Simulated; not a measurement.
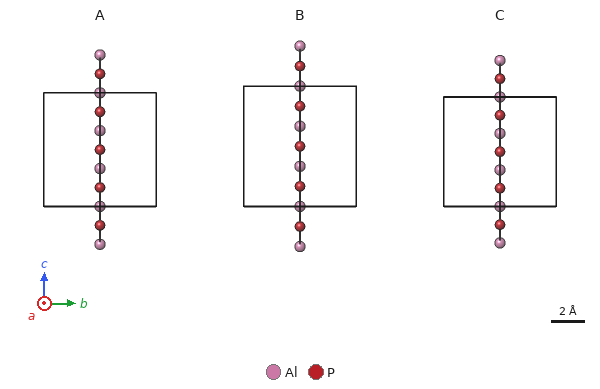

3 geometries from one relaxation of a wire of composition AlP, in shuffled order. A ball-and-stick model of the 3 repeat of the cell, with the vacuum cut short, seen along the a axis.

Case: strip chain of atoms.

Level of theory: DFT PBE, scalar-relativistic, plane waves, PAW. Set-up: plane-wave cutoff 420 eV; k-point mesh 1 × 1 × 28; occupations gaussian; smearing width 0.05 eV; collinear spin; cell relaxed at fixed a, b, alpha, beta, gamma; force threshold 0.01 eV/Å; at most 45 steps.

Question: Order the frames from highest to lowest energy.

Answer: C, A, B. They are steps 0, 1, 9, at +0.506 eV per cell of the calculation, +0.139 eV per cell of the calculation relative to the last. The largest moves relative to the layer's centre, 0.061 Å, are those of Al and P atoms. By element the largest moves are Al 0.061 Å, P 0.061 Å. Along the periodic axis the drawn cell goes c 6.824 → 7.500 Å (+9.9 %). Some distances before and after: Al–Al 2.275 → 2.500 Å, P–P 2.275 → 2.500 Å, Al–P 2.241 → 2.405 Å. After 7 accepted moves (9 points after the start) the energy has fallen by 0.506 eV per cell of the calculation. The largest force component goes from 2.4 to 0.003 eV/Å. At 2 points the geometry stayed and the basis and grid were re-selected for the new cell (energy shift of 2.6 meV per cell of the calculation at most each time). The program noted that the starting moments weren't kept. The run may lie on a higher electronic state than the lowest, so the end point isn't shown to be the ground-state structure. Cost: 70 s on 2 threads of Arm Neoverse V2, on a shared host, peak memory 0.48 GiB.

Limits of the set-up: the k-point mesh is coarse for a cell with partly filled bands.
